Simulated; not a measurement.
**Ge2Sb2Te5: one change and its effect**

System: Ge2Sb2Te5 (P-3m1, 9 atoms in the cell).
Method of the first run: Kohn-Sham DFT of a periodic cell, PBEsol, unnamed-code PAW, no spin polarisation (unnamed code).

The structure derives from a Materials Project entry. Text and figures count atoms from 1; the logs count them from 0 in places.

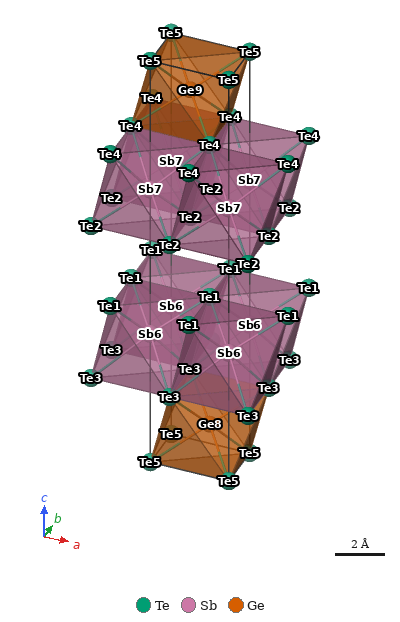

Figure 1. The structure as given in the input (polyhedral view of the cell of the calculation, seen slightly off an axis; polyhedra are completed across the faces of the cell; atoms are numbered from 1 in the order of the input). An atom can appear more than once, as a periodic image.

### The input, the first run
```yaml
crystal:
  lattice:
    - [4.2940644248, 0.0, 0.0]
    - [-2.1470322124, 3.7187688774, 0.0]
    - [0.0, 0.0, 17.101346]
  atoms:
    - { symbol: Te, position: [0.6666666667, 0.3333333333, 0.419892] }
    - { symbol: Te, position: [0.3333333333, 0.6666666667, 0.580108] }
    - { symbol: Te, position: [0.3333333333, 0.6666666667, 0.201542] }
    - { symbol: Te, position: [0.6666666667, 0.3333333333, 0.798458] }
    - { symbol: Te, position: [0.0, 0.0, 0.0] }
    - { symbol: Sb, position: [0.0, 0.0, 0.320068] }
    - { symbol: Sb, position: [0.0, 0.0, 0.679932] }
    - { symbol: Ge, position: [0.6666666667, 0.3333333333, 0.102895] }
    - { symbol: Ge, position: [0.3333333333, 0.6666666667, 0.897105] }
hamiltonian:
  xc: pbesol
  pseudopotentials: { kind: paw }
kpoints:
  mp_grid: { grid: [7, 7, 2] }
scf:
  occupations: { method: fermi_dirac, width: 0.05 }
output:
  forces: true
  stress: true
  eigenvalues: true
relax:
  f_tol: 0.01
  max_steps: 40
  cell: { stress_tol: 0.05 }
```

Launched with:
```bash
dft run input.yaml --threads 4 --pin off --max-ram 11264MiB --backend cpu --events-out ev --progress --plain --runs-dir out
```

Hardware: 4 threads of Arm Neoverse V1, 24 GiB of memory available, shared host.

### Output, shortened to warnings, some set-up lines, iterations and results (the first run)
```
Basis set: ecut = 420 eV, 5295 PW (Γ), exchange–correlation on 60×60×240 points (8 copies of the dense FFT grid, shifted against one another)
Symmetry: 12 space group operations
k-points: 16 of 98
Initial density: superposition of atomic densities (neutral atoms: chi_scale 0, normalization atom), corrected by the library's trained network
[...]
SCF iter   1: F=—  HF=-55831.627834 eV  |F-HF|=—  |Δ(HF+E_count)|=         —  Δρ=2.13e-3  dr2=1.11e-1  ethr=1.77e-3  ⟨swp⟩=6.6  Hψ=5050  notcnv=0  defer=11
SCF iter   2: F=—  HF=-55831.624575 eV  |F-HF|=—  |Δ(HF+E_count)|=   3.26e-3  Δρ=1.96e-3  dr2=2.09e-1  ethr=8.08e-5  ⟨swp⟩=2.8  Hψ=1961  notcnv=0  defer=63
SCF iter   3: F=—  HF=-55831.614404 eV  |F-HF|=—  |Δ(HF+E_count)|=   1.02e-2  Δρ=8.43e-4  dr2=4.99e-3  ethr=8.08e-5  ⟨swp⟩=2.1  Hψ=1434  notcnv=0  defer=63
SCF iter   4: F=—  HF=-55831.614210 eV  |F-HF|=—  |Δ(HF+E_count)|=   1.94e-4  Δρ=2.16e-4  dr2=1.63e-4  ethr=3.62e-6  ⟨swp⟩=2.5  Hψ=2146  notcnv=0  defer=63
SCF iter   5: F=—  HF=-55831.614206 eV  |F-HF|=—  |Δ(HF+E_count)|=   4.01e-6  Δρ=9.51e-5  dr2=3.72e-5  ethr=1.18e-7  ⟨swp⟩=2.0  Hψ=1804  notcnv=0  defer=63
[... 34 lines ...]
SCF iter   4: F=—  HF=-55831.715655 eV  |F-HF|=—  |Δ(HF+E_count)|=   2.20e-9  Δρ=1.42e-6  dr2=3.19e-9  ethr=1.96e-11  ⟨swp⟩=2.0  Hψ=1872  notcnv=0
SCF iter   5: F=—  HF=-55831.715655 eV  |F-HF|=—  |Δ(HF+E_count)|=  4.80e-10  Δρ=1.79e-7  dr2=1.65e-10  ethr=2.31e-12  ⟨swp⟩=2.0  Hψ=1877  notcnv=0
SCF iter   6: F=-55831.715655 eV  HF=-55831.715655 eV  |F-HF|=0.00e0  |Δ(HF+E_count)|=  4.37e-11  Δρ=8.12e-8  dr2=2.52e-11  ethr=1.00e-12  ⟨swp⟩=5.2  Hψ=4621  notcnv=0
SCF 5 converged in 6 iterations: F = -55831.715655 eV  dr2 = 2.52e-11
relax step   5: F+E_penalty+E_count = -55831.71565482 eV  Δ(F+E_penalty+E_count) = +2.241e-3 eV  max|allowed force component| = 2.089e-3 eV/Å  Δτ_max = 0.0000 Å  P = -0.014 …
basis re-selected at this cell: Δ(F+E_penalty+E_count) = +2.241e-3 eV, ΔP = +0.001 GPa vs the last step (what re-selecting the basis moved, of the pressure what is left beyond the Pulay correction that the steps carried, after the strain that the cell walked since its last selection, with what the …
SCF converged after 6 iterations
Free energy (F): -55831.715655 eV
Harris-Foulkes:  -55831.715655 eV  (|F-HF|=0.00e0)
Internal energy: -55831.713504 eV  (E = F + TS)
E sigma→0 (E₀):  -55831.714579 eV
Entropy (-TS):   -0.002151 eV (-0.239 meV/atom)
Fermi energy:    9.842803 eV
--- Per-component energies (eV) ---
  E_band       = -1869.892019
  E_kinetic    = 1538.164913
  E_local      = -14500.950792  (includes V_loc(G=0)·N_el)
  E_nonlocal   = 17.987480
  E_hartree    = 7705.428793
  E_xc         = -1042.697467
  E_vxc        = -844.206884  (∫ρ·V_xc dr)
  E_paw        = -35867.986278  (= ΣΔE_a)
  E_vpaw       = -3491.744010  (= ΣTr[D̂ρ^β])
  E_aug_tail   = -0.000399  (compensation charges beyond the density's cutoff)
  E_ewald      = -13686.033416
  E_core_change = 4.373662  (= ΣΔE_core)
  E_smearing   = -0.002151  (= −TS)
  E_closure    = 0.000000  (closes the sum)
  Σ components = -55831.715655   (vs F -55831.715655, Δ=0.00e0)
--- Forces (eV/Å), atoms counted from 1 ---
  atom   1  Te     0.00000000     0.00000000     0.00208852
  atom   2  Te    -0.00000000    -0.00000000    -0.00208852
  atom   3  Te     0.00000000     0.00000000     0.00051996
  atom   4  Te    -0.00000000    -0.00000000    -0.00051996
  atom   5  Te     0.00000000     0.00000000     0.00000000
  atom   6  Sb    -0.00000000    -0.00000000    -0.00145256
  atom   7  Sb     0.00000000     0.00000000     0.00145256
  atom   8  Ge    -0.00000000    -0.00000000     0.00174294
  atom   9  Ge     0.00000000     0.00000000    -0.00174294
  max |Σ_I F_I| component: 6.94e-18 eV/Å
--- Stress (GPa, compression-positive) ---
       -0.024919      -0.000000      -0.000000
       -0.000000      -0.024919       0.000000
        0.000000       0.000000       0.008523
  P = ⅓ Tr σ = -0.0138 GPa (-0.138 kbar)
--- Relaxed structure (4 steps of the walk, 4 accepted, 1 SCFs on fresh bases) ---
  F+E_penalty+E_count = -55831.71565482 eV   max|allowed force component| = 2.089e-3 eV/Å   (the final SCF, on the basis selected at the relaxed cell)
[...]
```

The input of the second run differs as follows (lines with − go, lines with + come):
```diff
-  pseudopotentials: { kind: paw }
+  pseudopotentials: { kind: paw, source: jth, xc_functional: pbe }
```

What does this change do to the results?

The total energies belong to different models, so their difference says nothing on which is more stable or more accurate. The gap on the mesh goes from 0.16 to 0.11 eV. The SCF takes 36 iterations over all geometry steps against 34. The default cutoff goes from 420 to 1950 eV with the change. On the same kind of shared host the second run took about 6.4 times as long. The two runs start from different initial densities, which also moves the count.

### Output, shortened to warnings, some set-up lines, iterations and results (the second run)
```
Warning: [file] the checks of this Te dataset prove no rule for summing its radial tables, as where they were carried onto another mesh than they were made on, and Gregory's rule is taken, under which a leading mesh point left out moves its sums only by what lay on the interval it spanned. That does not make them correct, and they differ from Quantum ESPRESSO's on this file; a re-export a …
Warning: [file] the checks of this Sb dataset prove no rule for summing its radial tables, as where they were carried onto another mesh than they were made on, and Gregory's rule is taken, under which a leading mesh point left out moves its sums only by what lay on the interval it spanned. That does not make them correct, and they differ from Quantum ESPRESSO's on this file; a re-export a …
Warning: [file] the checks of this Ge dataset prove no rule for summing its radial tables, as where they were carried onto another mesh than they were made on, and Gregory's rule is taken, under which a leading mesh point left out moves its sums only by what lay on the interval it spanned. That does not make them correct, and they differ from Quantum ESPRESSO's on this file; a re-export a …
Basis set: ecut = 1950 eV, 53487 PW (Γ), exchange–correlation on 128×128×500 points (8 copies of the dense FFT grid, shifted against one another)
Symmetry: 12 space group operations
k-points: 16 of 98
Initial density: superposition of atomic densities (chi_scale 0.1, normalization cell, long waves kept (reshape's long-wave potential 0.33 eV rms))
[...]
SCF iter   1: F=—  HF=-45577.710017 eV  |F-HF|=—  |Δ(HF+E_count)|=         —  Δρ=1.60e-2  dr2=1.22e1  ethr=3.10e-3  ⟨swp⟩=12.5  Hψ=4671  notcnv=0
SCF iter   2: F=—  HF=-45576.981497 eV  |F-HF|=—  |Δ(HF+E_count)|=   7.29e-1  Δρ=7.70e-3  dr2=5.14e-1  ethr=3.10e-3  ⟨swp⟩=3.9  Hψ=1276  notcnv=0  defer=19
SCF iter   3: F=—  HF=-45576.954185 eV  |F-HF|=—  |Δ(HF+E_count)|=   2.73e-2  Δρ=4.95e-3  dr2=7.08e-2  ethr=5.84e-4  ⟨swp⟩=3.2  Hψ=1408  notcnv=0  defer=19
SCF iter   4: F=—  HF=-45576.945175 eV  |F-HF|=—  |Δ(HF+E_count)|=   9.01e-3  Δρ=5.67e-4  dr2=3.10e-3  ethr=8.05e-5  ⟨swp⟩=2.1  Hψ=1260  notcnv=0  defer=19
SCF iter   5: F=—  HF=-45576.945181 eV  |F-HF|=—  |Δ(HF+E_count)|=   5.95e-6  Δρ=2.52e-4  dr2=3.90e-4  ethr=3.52e-6  ⟨swp⟩=2.0  Hψ=1133  notcnv=0  defer=19
[... 36 lines ...]
SCF iter   5: F=—  HF=-45577.043135 eV  |F-HF|=—  |Δ(HF+E_count)|=  1.96e-10  Δρ=3.56e-7  dr2=7.10e-10  ethr=4.40e-12  ⟨swp⟩=1.1  Hψ=857  notcnv=0
SCF iter   6: F=—  HF=-45577.043135 eV  |F-HF|=—  |Δ(HF+E_count)|=  1.60e-10  Δρ=2.25e-7  dr2=8.17e-11  ethr=1.00e-12  ⟨swp⟩=7.5  Hψ=5124  notcnv=0
SCF iter   7: F=-45577.043135 eV  HF=-45577.043135 eV  |F-HF|=3.64e-11  |Δ(HF+E_count)|=  4.37e-11  Δρ=1.02e-7  dr2=1.63e-11  ethr=1.00e-12  ⟨swp⟩=5.3  Hψ=3189  notcnv=0
SCF 5 converged in 7 iterations: F = -45577.043135 eV  dr2 = 1.63e-11
relax step   5: F+E_penalty+E_count = -45577.04313496 eV  Δ(F+E_penalty+E_count) = +1.909e-4 eV  max|allowed force component| = 6.435e-3 eV/Å  Δτ_max = 0.0000 Å  P = -0.019 …
basis re-selected at this cell: Δ(F+E_penalty+E_count) = +1.909e-4 eV, ΔP = -0.002 GPa vs the last step (what re-selecting the basis moved, of the pressure what is left beyond the Pulay correction that the steps carried, after the strain that the cell walked since its last selection, with what the …
SCF converged after 7 iterations
Free energy (F): -45577.043135 eV
Harris-Foulkes:  -45577.043135 eV  (|F-HF|=3.64e-11)
Internal energy: -45577.040501 eV  (E = F + TS)
E sigma→0 (E₀):  -45577.041818 eV
Entropy (-TS):   -0.002634 eV (-0.293 meV/atom)
Fermi energy:    8.470370 eV
--- Per-component energies (eV) ---
  E_band       = -627.887036
  E_kinetic    = 906.322264
  E_local      = -9100.104668  (includes V_loc(G=0)·N_el)
  E_nonlocal   = 719.925103
  E_hartree    = 3436.904387
  E_xc         = -800.577225
  E_vxc        = -712.111551  (∫ρ·V_xc dr)
  E_paw        = -34897.397868  (= ΣΔE_a)
  E_vpaw       = 684.272733  (= ΣTr[D̂ρ^β])
  E_aug_tail   = 0.000311  (compensation charges beyond the density's cutoff)
  E_ewald      = -5844.611095
  E_core_change = 2.498291  (= ΣΔE_core)
  E_smearing   = -0.002634  (= −TS)
  E_closure    = 0.000000  (closes the sum)
  Σ components = -45577.043135   (vs F -45577.043135, Δ=0.00e0)
--- Forces (eV/Å), atoms counted from 1 ---
  atom   1  Te     0.00000000    -0.00000000     0.00643499
  atom   2  Te     0.00000000     0.00000000    -0.00643499
  atom   3  Te     0.00000000    -0.00000000     0.00130096
  atom   4  Te    -0.00000000     0.00000000    -0.00130096
  atom   5  Te     0.00000000    -0.00000000     0.00000000
  atom   6  Sb     0.00000000    -0.00000000    -0.00304617
  atom   7  Sb     0.00000000     0.00000000     0.00304617
  atom   8  Ge    -0.00000000    -0.00000000     0.00123134
  atom   9  Ge    -0.00000000     0.00000000    -0.00123134
  max |Σ_I F_I| component: 8.10e-18 eV/Å
--- Stress (GPa, compression-positive) ---
       -0.026220       0.000000      -0.000000
        0.000000      -0.026220       0.000000
        0.000000       0.000000      -0.003964
  P = ⅓ Tr σ = -0.0188 GPa (-0.188 kbar)
[...]
```

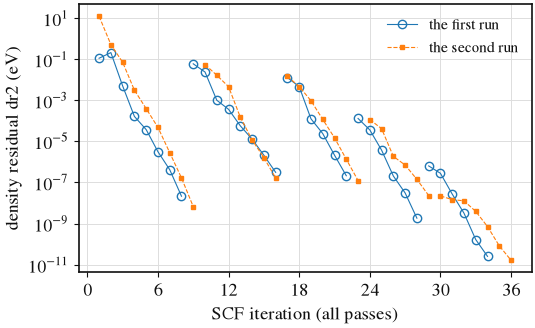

Figure 2. Convergence of the two runs: density residual dr2 against the SCF iteration. A break in a curve parts two SCF passes. The first run takes 34 iterations in all, and the second run takes 36.

### The two runs side by side

| quantity | the first run | the second run |
| --- | --- | --- |
| outcome | converged | converged |
| free energy per atom (eV) | −6203.5240 | −5064.1159 |
| gap on the mesh (eV) | 0.16 | 0.11 |
| pressure (GPa) | −0.01 | −0.02 |
| largest force (eV/Å) | 0.002 | 0.006 |
| SCF iterations | 34 | 36 |
| irreducible k-points | 16 | 16 |
| wall time (shared host) | 33 s | 3.5 min |
